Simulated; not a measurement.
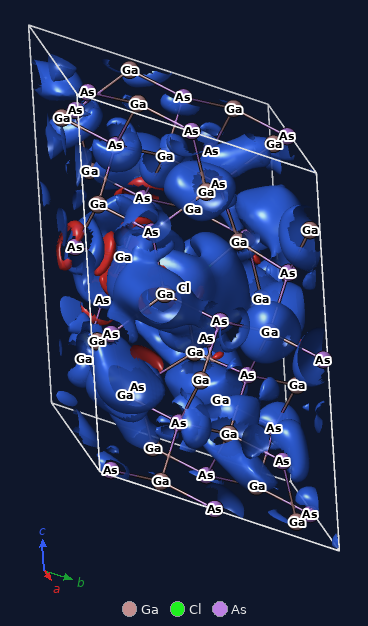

Cl on an arsenic site in GaAs (48-site supercell, charge +1 at the neutral defect's positions). Change of density from the neutral defect, for each electron removed, positive where density is lost: blue surfaces at +0.0015 and red ones at −0.0015 1/Å³, in the supercell (defect at the centre) seen slightly off an axis (the regions close to the nuclei are left out). Cores are masked to 0.8 Å (Ga), 0.7 Å (Cl) and 0.8 Å (As).

Host space group P6_3mc; k mesh 2×2×2, Gaussian smearing of 0.05 eV; spin-polarised; the charge is compensated by a uniform background, with no correction for the cell's size. The host cell comes from a database of computed structures, not from a measurement. The defect started at one place with small seeded moments; other sites and spin states weren't tried.

The calculation used DFT PBE, scalar-relativistic, plane waves, PAW.

Core electrons are frozen (PAW), so the fields are smoothed inside the atomic spheres.

**Does the defect hold the charge?**

The map is the change of the whole density, so it holds the host's screening as well as the carrier: about 10 % of it stands above the even share that like atoms far from the site hold, and about 15 % lies on the five atoms within 2.8 Å of the site, out of 48. The largest shares are on one Ga atom 2.8 Å from the site (under 10 %).
- Shares are sums over atomic cells sized by the Bader volumes.
- The moment goes from 0.3 to 0.0 μB; a value that isn't whole means levels partly filled under the smearing.
- The charged cell has no gap at its Fermi level and the moment changes by less than the charge: the charge is exchanged largely with partly filled bands or levels, so in this small cell it isn't a clean charge state of the defect, whatever the isolated defect does.
- The neutral cell has no gap at its Fermi level: its highest electrons sit in a partly filled band, so moments needn't be whole; PBE's narrow gaps, its spreading of carriers and the small cell can add to this.

Run times: 4 timed runs behind this (inputs of 48 atoms) needed 54 s to 22 min of wall time each, on 8 threads of Arm Neoverse N1. Launch command: `dft run input.yaml --threads 8 --pin off --max-ram 16384MiB --backend cpu --events-out ev --progress --plain --runs-dir out`. The machines were shared, so the times are rough. The program was a development build.
